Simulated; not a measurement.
**TiPt₈Se₁₈ (charge +1): geometry relaxation (part 3 of 3)**

Continued. System: TiPt₈Se₁₈ (defect cell, 27 atoms in the cell, total charge +1). Method: DFT PBE, scalar-relativistic, plane waves, PAW, spin-polarised; cutoff 420 eV, 2×2×2 k-mesh, Gaussian smearing of 0.01 eV, collinear spins. The structure derives from a Materials Project entry. It belongs to a series of runs on one base structure; here: Ti on a Pt site (a), charge +1, atoms relaxed at the host's cell, started again with a moment of 3 μB.

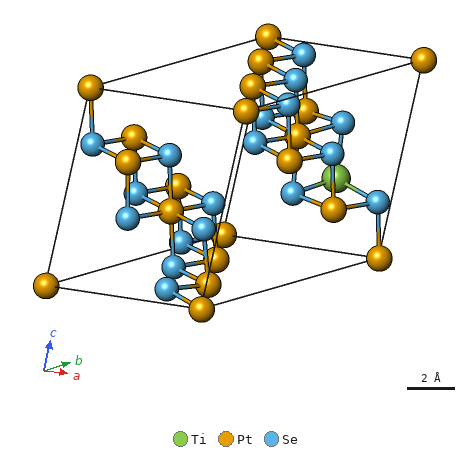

Figure 1. The geometry at step 2 of the log (ball-and-stick view of the cell of the calculation, seen at an oblique angle).

Output, continued:
```
  k-point 3 ↓: bands = ["-90.7487", "-90.6483", "-90.6372", "-90.5862", "-90.5859", "-90.5725", "-90.5712", "-90.5674", "-49.1673", "-44.9894", ... 58 levels left out ..., "-39.5527", "-39.5519", "-39.5515", "-39.5476", "-39.5471", "-39.5468", "-39.5463", "-39.5409", "-39.5403", "-39.5395", "-39.5388", "-39.5309", "-39.5303", "-39.5233", "-39.5220", "-39.5202", "-39.5196", "-39.5192", "-39.5185", "-39.5175", "-39.5166", "-39.5096", "-39.5086", "-39.5074", "-39.5063", "-39.4428", "-39.4394", "-39.4296", "-39.4261",
      "-39.3882", "-39.3857", "-39.3810", "-39.3791", "-39.3765", "-39.3685", "-39.3665", "-39.3548", "-39.3527", "-39.3391", "-39.3170", "-39.3167", "-39.3143", "-39.3140", "-39.2928", "-39.2842", "-39.2821", "-39.2730", "-39.2608", "-39.2518", "-39.2313", "-39.2307", "-39.2221", "-39.2220", "-39.2010", "-39.2006", "-25.4575", "-25.3862", "-25.3712", "-5.8501", "-5.7560", "-5.3542", "-5.2172", "-4.7639", "-4.7565", "-4.7403", "-4.6806", "-4.6126", "-4.5424", "-4.4852",
      "-4.4635", "-4.4347", "-4.4095", "-4.3881", "-4.3516", "-4.2270", "-4.1452", "1.9234", "2.2532", "2.2633", "2.4207", "2.5937", "2.7623", "2.8746", "2.8880", "2.9211", "2.9475", "2.9790", "3.0187", "3.0585", "3.1309", "3.1365", "3.1681", "3.2370", "3.2637", "3.3719", "3.4993", "3.6324", "3.7205", "3.7585", "3.7728", "3.8138", "3.9754", "4.1772", "4.1996", "4.2342", "4.2923", "4.3312", "4.3648", "4.4014",
      "4.4060", "4.4534", "4.4698", "4.5288", "4.5939", "4.6285", "4.7969", "4.8644", "4.9516", "5.3419", "5.5261", "5.5355", "5.5941", "5.6037", "5.6346", "5.6398", "5.7447", "5.8211", "5.8484", "5.8943", "5.9323", "6.0830", "6.2077", "6.2175", "6.2414", "6.4052", "6.4716", "6.4869", "6.5814", "6.8136", "6.8291", "6.8690", "6.9933", "7.0216", "7.0957", "7.2121", "7.2617", "7.3380", "7.4365", "7.5481",
      "7.6622", "7.7005", "7.7588", "7.8584", "8.0917", "9.1172", "9.3119", "9.3843", "9.4356", "9.4805", "9.5424", "9.6036", "9.6365", "9.7896", "9.8081", "9.8379", "9.8598", "9.9130", "10.0200", "10.0842", "10.1577", "10.1878", "10.4145", "10.4979", "11.1313", "11.1662", "12.5025", "13.2652", "13.3392", "13.3858", "13.5067", "13.7137", "13.9033", "14.0403", "14.1797", "14.2859", "14.4527", "14.7815", "14.8567", "14.8783",
      "14.9798", "15.0783", "15.4284", "15.5105", "15.6062", "15.7153", "15.7637", "15.8966", "15.9385", "15.9672", "16.0402"]
--- Relaxed structure (2 steps of the walk, 2 accepted, 0 SCFs on fresh bases) ---
  F+E_penalty+E_count = -201147.76062575 eV   max|allowed force component| = 1.120e-2 eV/Å
  atoms:
    - { symbol: Ti, position: [0.6665488951, -0.03897746860000012, 0.3720761392999999] }
    - { symbol: Pt, position: [0.6684980429999999, 0.6701941853999999, 0.6613918940999999] }
    - { symbol: Pt, position: [0.3330728815999999, 0.3337624059999999, 0.3285217842999999] }
    - { symbol: Pt, position: [0.9967460143999999, 0.6685258000999998, 0.3291244866999999] }
    - { symbol: Pt, position: [0.3405626265, 0.0022262905000000055, 0.6624670966999999] }
    - { symbol: Pt, position: [0.6684884456, 0.3332330135999999, -0.0017468281000000974] }
    - { symbol: Pt, position: [0.33602993189999997, 0.6699319248999999, -0.0023042037000000626] }
    - { symbol: Pt, position: [1.0009866182999998, 0.3336385495999997, 0.6615145073999997] }
    - { symbol: Pt, position: [1.0037012328999997, 0.002796034399999814, -0.0023402664000000684] }
    - { symbol: Se, position: [0.7046495046999999, 0.6837086552999999, 0.37212287649999987] }
    - { symbol: Se, position: [0.7111401493999999, 0.38136504279999994, 0.7076402010999999] }
    - { symbol: Se, position: [0.37494366029999987, 0.04316810109999991, 0.3717908689999999] }
    - { symbol: Se, position: [0.04316553899999995, 0.37958079869999994, 0.3719834153999999] }
    - { symbol: Se, position: [0.37939584929999987, 0.7136866038, 0.7089758966999999] }
    - { symbol: Se, position: [0.7157288048, 0.04401663559999991, 0.055352473099999966] }
    - { symbol: Se, position: [0.37931675389999997, 0.3806238071999999, 0.03990957149999996] }
    - { symbol: Se, position: [0.05224994220000001, 0.04414459259999998, 0.7071623696999998] }
    - { symbol: Se, position: [0.04671851379999992, 0.7143755793, 0.03963671229999996] }
    - { symbol: Se, position: [0.6210813168999999, 0.27635528669999987, 0.28752481719999995] }
    - { symbol: Se, position: [0.6325676230999999, 0.9594193005999998, 0.6486716802999998] }
    - { symbol: Se, position: [0.2850789612999999, 0.6240427740999999, 0.2872003428999999] }
    - { symbol: Se, position: [0.9600059684999999, 0.9590263512999999, 0.2880516714] }
    - { symbol: Se, position: [0.29027844469999997, 0.2918045382999999, 0.6169233422999999] }
    - { symbol: Se, position: [0.6258461281999999, 0.6238146248999998, 0.9502543334999998] }
    - { symbol: Se, position: [0.29378752509999995, 0.9594998911999999, 0.9514499270999999] }
    - { symbol: Se, position: [0.9576809054999996, 0.6223777640999997, 0.6176489739999997] }
    - { symbol: Se, position: [0.9576697735999997, 0.29140061999999967, 0.9508324282999998] }
--- Löwdin populations: 27 sites ---
  site symbol       q [e]    m [muB]
     0     Ti     11.2237     0.0156
     1     Pt     17.4332     0.0015
     2     Pt     17.4359    -0.0014
     3     Pt     17.4357     0.0006
     4     Pt     17.4358     0.0007
     5     Pt     17.4426     0.0031
     6     Pt     17.4404     0.0012
     7     Pt     17.4404     0.0012
     8     Pt     17.4366    -0.0012
     9     Se     16.2163    -0.0153
    10     Se     16.0917    -0.0286
    11     Se     16.2084    -0.0305
    12     Se     16.1131    -0.0112
    13     Se     16.1377    -0.0033
    14     Se     16.1639    -0.1310
    15     Se     16.1273    -0.0166
    16     Se     16.0822    -0.0200
    17     Se     16.1343    -0.0058
    18     Se     16.1678    -0.1253
    19     Se     16.2148    -0.0155
    20     Se     16.0817    -0.0180
    21     Se     16.2070    -0.0347
    22     Se     16.1348    -0.0055
    23     Se     16.0931    -0.0275
    24     Se     16.1120    -0.0113
    25     Se     16.1375    -0.0034
    26     Se     16.1270    -0.0178
  spilling = 0.003894 (of n_electrons = 443.000000)
```

Trajectory as extended XYZ (Å, eV, eV/Å), 2 frames, from step=1 to step=2:
```
27
Lattice="-5.6273 -3.2489 6.5013 5.6273 -3.2489 6.5013 0.0000 6.4979 6.5013" Properties=species:S:1:pos:R:3:forces:R:3 step=1 energy=-201147.76062
Ti   -3.9702    0.3788    6.4990   -0.0056  -0.0107   0.0051
Pt    0.0095   -0.0517   13.0032   -0.0059  -0.0020  -0.0012
Pt    0.0039   -0.0318    6.4711   -0.0038   0.0037  -0.0092
Pt   -1.8470   -3.2718   12.9662   -0.0021   0.0025  -0.0034
Pt   -1.9039    3.1909    6.5355    0.0036  -0.0015  -0.0030
Pt   -1.8866   -3.2659    6.5012   -0.0036  -0.0053  -0.0069
Pt    1.8790   -3.2833    6.5251    0.0000   0.0029  -0.0017
Pt   -3.7554   -0.0377   12.9776   -0.0012  -0.0006   0.0013
Pt   -5.6324   -3.2853    6.5284    0.0033  -0.0015  -0.0069
Se   -0.1178   -2.0927   11.4455    0.0074  -0.0001   0.0017
Se   -1.8558    1.0487   11.7033    0.0012   0.0019   0.0010
Se   -1.8670    1.0574    5.1354   -0.0004  -0.0007   0.0114
Se    1.8931    1.0436    5.1668   -0.0006  -0.0027   0.0007
Se    1.8812    1.0555   11.7158   -0.0004   0.0017   0.0002
Se   -3.7800   -2.1087    5.2992    0.0026   0.0080   0.0105
Se    0.0074   -2.2097    5.2001    0.0009  -0.0016  -0.0017
Se   -0.0456    4.2819    5.2242    0.0008   0.0011  -0.0029
Se    3.7571   -2.2152    5.2058   -0.0023  -0.0015  -0.0021
Se   -1.9399   -1.0474    7.7038   -0.0052   0.0028   0.0012
Se    1.8393   -0.9573   14.5673    0.0009  -0.0055  -0.0060
Se    1.9075   -1.0875    7.7777    0.0023   0.0002   0.0013
Se   -0.0055   -4.3631   14.3490    0.0102   0.0066   0.0058
Se    0.0086    2.1175    7.7951   -0.0010  -0.0012   0.0002
Se   -0.0114    2.1146   14.3024   -0.0021  -0.0003   0.0014
Se    3.7462    2.1106   14.3337    0.0011   0.0020   0.0012
Se   -1.8869   -1.1201   14.2880   -0.0021   0.0007   0.0007
Se   -3.7493    2.1202   14.3023    0.0019   0.0010   0.0013
27
Lattice="-5.6273 -3.2489 6.5013 5.6273 -3.2489 6.5013 0.0000 6.4979 6.5013" Properties=species:S:1:pos:R:3:forces:R:3 step=2 energy=-201147.76063
Ti   -3.9702    0.3788    6.4990   -0.0053  -0.0112   0.0050
Pt    0.0095   -0.0517   13.0032   -0.0061  -0.0017  -0.0012
Pt    0.0039   -0.0318    6.4711   -0.0037   0.0037  -0.0091
Pt   -1.8470   -3.2718   12.9662   -0.0023   0.0025  -0.0034
Pt   -1.9039    3.1909    6.5355    0.0037  -0.0013  -0.0030
Pt   -1.8866   -3.2659    6.5012   -0.0036  -0.0053  -0.0069
Pt    1.8790   -3.2833    6.5251    0.0000   0.0029  -0.0017
Pt   -3.7554   -0.0377   12.9776   -0.0012  -0.0006   0.0013
Pt   -5.6324   -3.2853    6.5284    0.0033  -0.0015  -0.0069
Se   -0.1178   -2.0927   11.4455    0.0069   0.0001   0.0013
Se   -1.8558    1.0487   11.7033    0.0012   0.0020   0.0011
Se   -1.8670    1.0574    5.1354   -0.0001  -0.0004   0.0111
Se    1.8931    1.0436    5.1668   -0.0006  -0.0028   0.0008
Se    1.8812    1.0555   11.7158   -0.0004   0.0017   0.0002
Se   -3.7800   -2.1087    5.2992    0.0027   0.0077   0.0103
Se    0.0074   -2.2097    5.2001    0.0009  -0.0017  -0.0017
Se   -0.0456    4.2819    5.2242    0.0008   0.0011  -0.0028
Se    3.7571   -2.2152    5.2058   -0.0024  -0.0015  -0.0022
Se   -1.9399   -1.0474    7.7038   -0.0050   0.0026   0.0014
Se    1.8393   -0.9573   14.5673    0.0010  -0.0050  -0.0057
Se    1.9075   -1.0875    7.7777    0.0023   0.0002   0.0012
Se   -0.0055   -4.3631   14.3490    0.0099   0.0065   0.0061
Se    0.0086    2.1175    7.7951   -0.0010  -0.0012   0.0002
Se   -0.0114    2.1146   14.3024   -0.0021  -0.0003   0.0013
Se    3.7462    2.1106   14.3337    0.0011   0.0019   0.0012
Se   -1.8869   -1.1201   14.2880   -0.0020   0.0007   0.0007
Se   -3.7493    2.1202   14.3023    0.0019   0.0010   0.0012
```

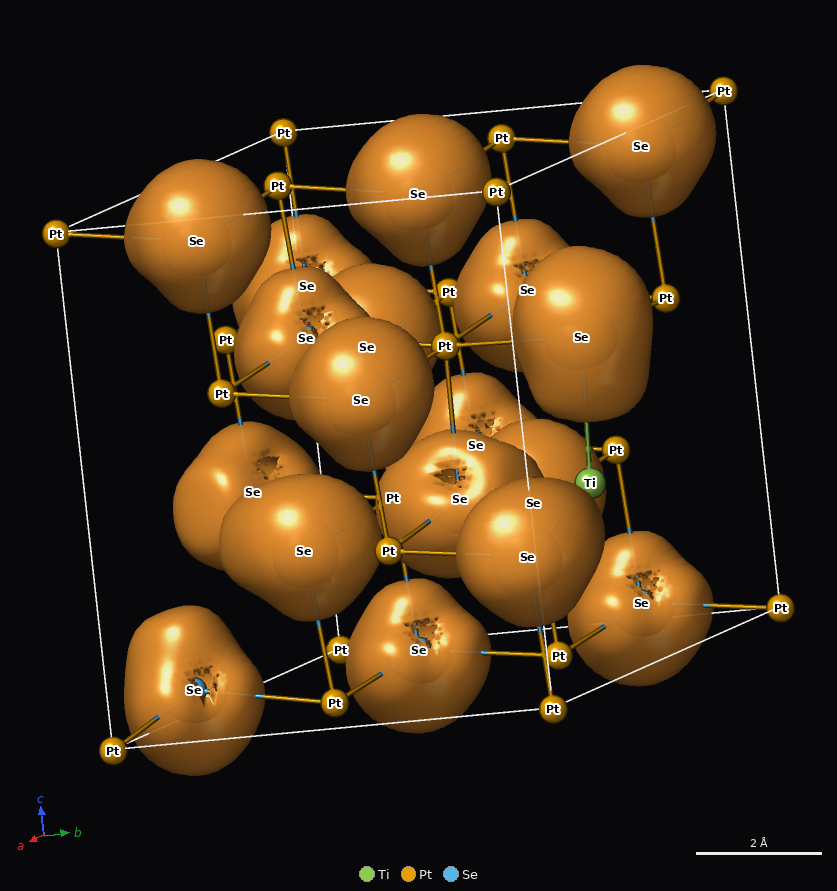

Figure 2. Isosurface of the electron localisation function at 0.65 (orange), seen slightly off an axis. Core shells and regions of very low density are left out. Sticks mark near contacts. The outline is the calculation cell. Profiles from the grid: Ti–Se (2.48 Å): the ELF is about 0.60 at the midpoint. Pt–Se (2.52 Å): the ELF is about 0.50 at the midpoint. The fields are those of the smooth PAW valence density.

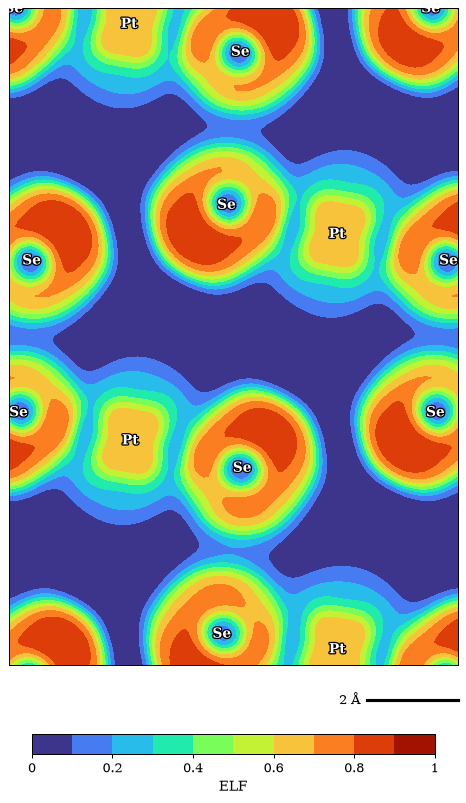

Figure 3. Electron localisation function on the (11̄0) plane of the calculation cell. The section cuts through Pt and Se sites. Pt–Se (2.53 Å): the ELF is about 0.50 at the midpoint. Pt–Se (2.57 Å): the ELF is about 0.45 at the midpoint. The strong features right at Pt lie inside the PAW spheres (semicore, d or f shells) and say nothing about bonding.

The PBE relaxation behind this (27 atoms in its input) took 99 s on 4 threads of Intel Xeon 6975P-C (Granite Rapids), with a peak memory of 4.1 GiB. Command: `dft run input.yaml --threads 4 --pin off --max-ram 10240MiB --backend cpu --events-out ev --progress --plain --runs-dir out`. The machine was shared, so the time is rough. The program was a development build.
